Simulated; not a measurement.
## Single-point calculation of RbYS$_{2}$

The run: single-point calculation of RbYS$_{2}$ (R-3m, 4 atoms in the cell). Method and program: DFT LDA, scalar-relativistic, plane waves, PAW, no spin polarisation.

The structure derives from an entry of the Crystallography Open Database. Figures and captions count atoms from 1; the log counts them from 0 in places.

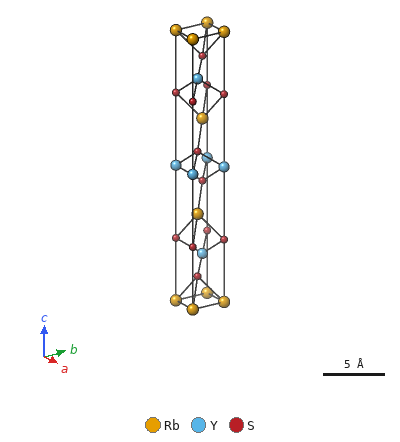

Fig. 1: The structure as given in the input (ball-and-stick view of the cell 3 times as large as that of the calculation, set on its symmetry axes, seen slightly off an axis).

### Input
```yaml
crystal:
  lattice:
    - [2.0222014846, 1.1675185715, 7.6089]
    - [-2.0222014846, 1.1675185715, 7.6089]
    - [0.0, -2.3350371429, 7.6089]
  atoms:
    - { symbol: Rb, position: [0.0, 0.0, 0.0] }
    - { symbol: "Y", position: [0.5, 0.5, 0.5] }
    - { symbol: S, position: [0.2309, 0.2309, 0.2309] }
    - { symbol: S, position: [0.7691, 0.7691, 0.7691] }
basis:
  ecutwfc: 420
kpoints:
  mp_grid: { grid: [9, 9, 9] }
hamiltonian:
  xc: lda
scf:
  occupations: { method: gaussian, width: 0.05 }
output:
  forces: true
  stress: true
  eigenvalues: true
```

Hardware: 1 thread of an Arm (aarch64) CPU, shared host.

Launch command:
```bash
dft run input.yaml --threads 1 --pin off --max-ram 1228MiB --backend cpu --events-out ev --progress --plain --runs-dir out
```

### Log
```
basis.fft_grid_basis auto: the FFT boxes are laid along the combinations [[1, 0, -1], [0, 1, -1], [0, 0, 1]] of the cell's own vectors, 4.044, 4.044 and 7.959 Å long. The dense box has 30×30×54 points. Along the cell's own vectors, as sized, it would have 54×54×54, 3.24 times as many. Of the 12 symmetry operations that the crystal satisfies within crystal.symmetry.tolerance (time reversal apart; of a slab, those that keep its plane) the dense box along the cell's own vectors carries 12, and the one as laid loses 8 of those. basis.fft_grid_basis: typed keeps the cell's own vectors: state it where this run's energies or levels are differenced outside the engine with another run's, or held beside a run that keeps those vectors.
Engine: dft, aarch64-unknown-linux-gnu
Pseudopotentials: kind: paw
Pseudopotential: Rb, paw, valence charge 9, recommended cutoff 420 eV (normal), Rb.paw
Pseudopotential: Y, paw, valence charge 11, recommended cutoff 420 eV (normal), Y.paw
Pseudopotential: S, paw, valence charge 6, recommended cutoff 420 eV (normal), S.paw
Functional definition: SPW92
  exchange = slater_x
  correlation = pw_c
Crystal: 4 atoms, lattice volume = 107.786 Å³
Basis set: ecut = 420 eV, 2101 PW (Γ), FFT grids on a1−a3, a2−a3, a3
Bands: 20, of which v1, the nominal top of the filled ones, is band 16 counted from 1 (15 counted from 0)
Symmetry: 12 space group operations
Space group: R-3m (ITA 166), of the structure as read, at distance tolerance 4.8e-5 Å
k-points: 85 of 729
Non-local potential: Rb, projectors of the file, l = 0: 3, l = 1: 2, l = 2: 2
Non-local potential: Y, projectors of the file, l = 0: 3, l = 1: 2, l = 2: 2, l = 3: 1
Non-local potential: S, projectors of the file, l = 0: 2, l = 1: 2, l = 2: 2
PAW form: soft (Blöchl's): semilocal exchange-correlation on the pseudo side does not see the compensation charge
PAW frozen core: Rb, regenerated for the run's functional, and the local potential with it (the file was generated under x = pbe(κ = 0.804, μ = 0.2195149727645171), c = pbe(β = 0.06672455060314922))
PAW frozen core: Y, regenerated for the run's functional, and the local potential with it (the file was generated under x = pbe(κ = 0.804, μ = 0.2195149727645171), c = pbe(β = 0.06672455060314922))
PAW frozen core: S, regenerated for the run's functional, and the local potential with it (the file was generated under x = pbe(κ = 0.804, μ = 0.2195149727645171), c = pbe(β = 0.06672455060314922))
PAW one-centre angular grid: Rb, 110 points (default); XC on 64 Gauss nodes
PAW one-centre angular grid: Y, 590 points (default); XC on 64 Gauss nodes
PAW one-centre angular grid: S, 110 points (default); XC on 64 Gauss nodes
Initial density: superposition of atomic densities (neutral atoms: chi_scale 0, normalization atom), corrected by the library's trained network
Initial wavefunctions: pseudopotential atomic-orbital guess
Functional: x = slater, c = lda
SCF iter   1: F=—  HF=-8663.154435 eV  |F-HF|=—  |Δ(HF+E_count)|=         —  Δρ=6.03e-3  dr2=4.75e-2  ethr=1.77e-3  ⟨swp⟩=7.3  Hψ=8743  notcnv=0
preconditioner: auto → Resta (q_TF=auto, 2.228 Å⁻¹)  ε∞=4.1  [insulator: Δε(μ)=2.017 eV  Ē_g=9.517 eV  σ=0.050 eV  W_gap=1.00  n_scr=22 (ndim 8)  ℏωp=16.8 eV  f_vac=0.022  D(μ)=0.00/eV (n_scr^D=0)  ε∞_Penn≈4.1]
SCF iter   2: F=—  HF=-8663.142742 eV  |F-HF|=—  |Δ(HF+E_count)|=   1.17e-2  Δρ=2.91e-3  dr2=7.29e-3  ethr=1.48e-4  ⟨swp⟩=2.3  Hψ=3036  notcnv=0
SCF iter   3: F=—  HF=-8663.141050 eV  |F-HF|=—  |Δ(HF+E_count)|=   1.69e-3  Δρ=7.92e-4  dr2=6.77e-4  ethr=2.28e-5  ⟨swp⟩=1.9  Hψ=2190  notcnv=0
SCF iter   4: F=—  HF=-8663.140951 eV  |F-HF|=—  |Δ(HF+E_count)|=   9.84e-5  Δρ=1.15e-4  dr2=1.70e-5  ethr=2.12e-6  ⟨swp⟩=2.6  Hψ=2497  notcnv=0
SCF iter   5: F=—  HF=-8663.140960 eV  |F-HF|=—  |Δ(HF+E_count)|=   8.24e-6  Δρ=2.39e-5  dr2=9.29e-7  ethr=5.32e-8  ⟨swp⟩=2.7  Hψ=3034  notcnv=0
SCF iter   6: F=-8663.140960 eV  HF=-8663.140960 eV  |F-HF|=3.08e-8  |Δ(HF+E_count)|=   4.66e-7  Δρ=5.65e-6  dr2=8.13e-8  ethr=3.13e-10  ⟨swp⟩=6.9  Hψ=8686  notcnv=0
SCF 1 converged in 6 iterations: F = -8663.140960 eV  dr2 = 8.13e-8
  greatest PAW one-centre occupation: 0.992 electrons in one spin orbital (limit 2), on the Y atom at site 1 (counted from 0), in its partial waves of l = 0
```

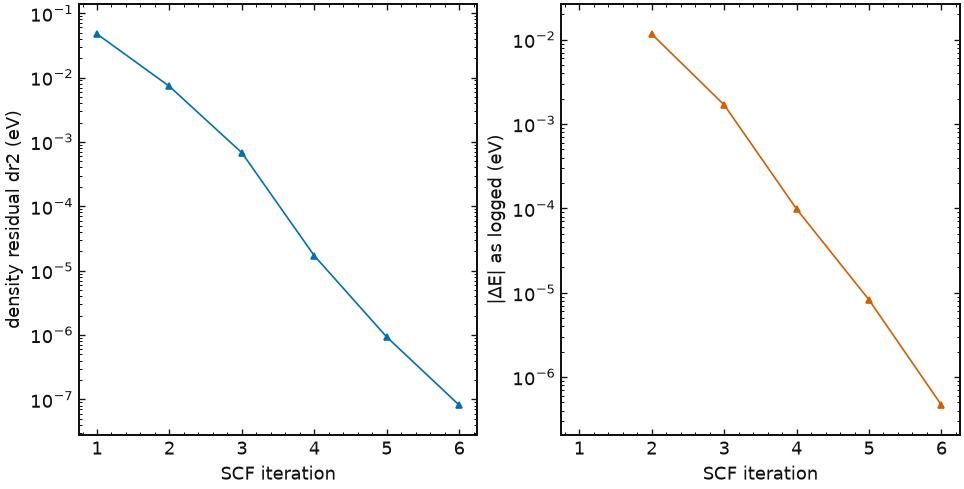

Fig. 2: Convergence of the self-consistent field: density residual dr2 and size of the energy change against the SCF iteration. The residual falls at every step.

```
SCF converged after 6 iterations
Free energy (F): -8663.140960 eV
Harris-Foulkes:  -8663.140960 eV  (|F-HF|=3.08e-8)
Internal energy: -8663.140960 eV  (E = F + TS)
E sigma→0 (E₀):  -8663.140960 eV
Fermi energy:    6.687237 eV
--- Per-component energies (eV) ---
  E_band       = -201.993313
  E_kinetic    = 713.881774
  E_local      = -1487.753107  (includes V_loc(G=0)·N_el)
  E_nonlocal   = 289.295878
  E_hartree    = 451.537919
  E_xc         = -495.513899
  E_vxc        = -513.289436  (∫ρ·V_xc dr)
  E_paw        = -6385.426772  (= ΣΔE_a)
  E_vpaw       = -107.209339  (= ΣTr[D̂ρ^β])
  E_aug_tail   = 0.000003  (compensation charges beyond the density's cutoff)
  E_ewald      = -1750.069995
  E_core_change = 0.907240  (= ΣΔE_core)
  E_smearing   = -0.000000  (= −TS)
  E_closure    = -0.000000  (closes the sum)
  Σ components = -8663.140960   (vs F -8663.140960, Δ=0.00e0)
--- Forces (eV/Å), atoms counted from 1 ---
  atom   1  Rb    -0.00000000     0.00000000     0.00000000
  atom   2  Y     -0.00000000     0.00000000     0.00000000
  atom   3  S      0.00000000    -0.00000000    -0.09246925
  atom   4  S     -0.00000000     0.00000000     0.09246925
  max |Σ_I F_I| component: 3.46e-29 eV/Å
--- Stress (GPa, compression-positive) ---
       -2.638511       0.000000      -0.000000
        0.000000      -2.638511      -0.000000
       -0.000000      -0.000000      -2.807839
  P = ⅓ Tr σ = -2.6950 GPa (-26.950 kbar)
--- Band table (eV; the first three rows and the last of 85) ---
  k-point 0: bands = ["-35.6384", "-20.1435", "-15.7580", "-15.6094", "-15.6094", "-5.6708", "-5.3885", "-4.0541", "-4.0541", "-3.6411", "2.7031", "3.9887", "3.9887", "5.3621", "5.6213", "5.6213", "8.7131", "8.9731", "8.9731", "9.2674"]
  k-point 1: bands = ["-35.6371", "-20.1373", "-15.7521", "-15.6341", "-15.6143", "-5.6135", "-5.3539", "-4.1102", "-4.0712", "-3.6928", "2.8517", "3.8796", "4.0345", "5.0949", "5.3825", "5.4730", "8.8536", "8.9837", "9.2215", "9.6655"]
  k-point 2: bands = ["-35.6339", "-20.1217", "-15.7377", "-15.6950", "-15.6267", "-5.4635", "-5.2897", "-4.2235", "-4.1140", "-3.8126", "3.1618", "3.6693", "4.1407", "4.2366", "5.1748", "5.3181", "8.5897", "9.5342", "9.7538", "10.1498"]
  k-point 84: bands = ["-35.6371", "-20.1374", "-15.7517", "-15.6341", "-15.6143", "-5.8585", "-4.9526", "-4.0815", "-4.0713", "-3.9045", "3.2327", "3.6866", "4.0662", "4.8975", "5.1512", "5.4055", "8.7622", "9.2495", "9.5000", "9.9061"]
```

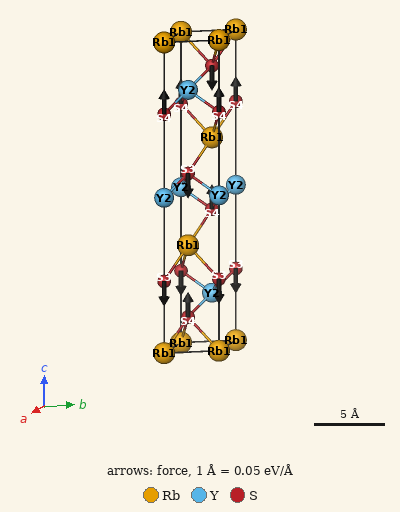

Fig. 3: Forces on the atoms as black arrows (ball-and-stick view of the cell 3 times as large as that of the calculation, set on its symmetry axes, seen slightly off an axis; atoms are numbered from 1 in the order of the input). The largest act on S3, S4 (0.09 eV/Å). The geometry is not a stationary point of this energy.

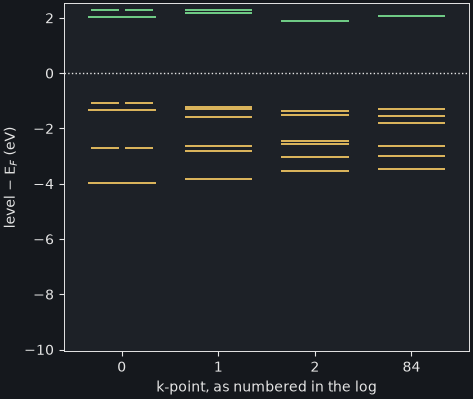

Fig. 4: Kohn–Sham levels near the Fermi level (dotted) at the few k-points that the log prints; levels within 0.02 eV of each other stand side by side. Among these points the highest filled and lowest empty levels are 2.97 eV apart; the gap on the full mesh, 2.13 eV, has an edge at a point that isn't printed.

### Summary

| quantity | value |
| --- | --- |
| outcome | converged |
| space group (tolerance 0.01 Å) | R-3m (166) |
| electrons treated | 32 |
| free energy | −8663.1410 eV |
| Fermi energy | 6.687 eV |
| gap on the k-point mesh | 2.13 eV |
| pressure | −2.69 GPa |
| largest force (length of the vector) | 0.092 eV/Å |
| wall time | 11 s |
| peak memory | 0.43 GiB |
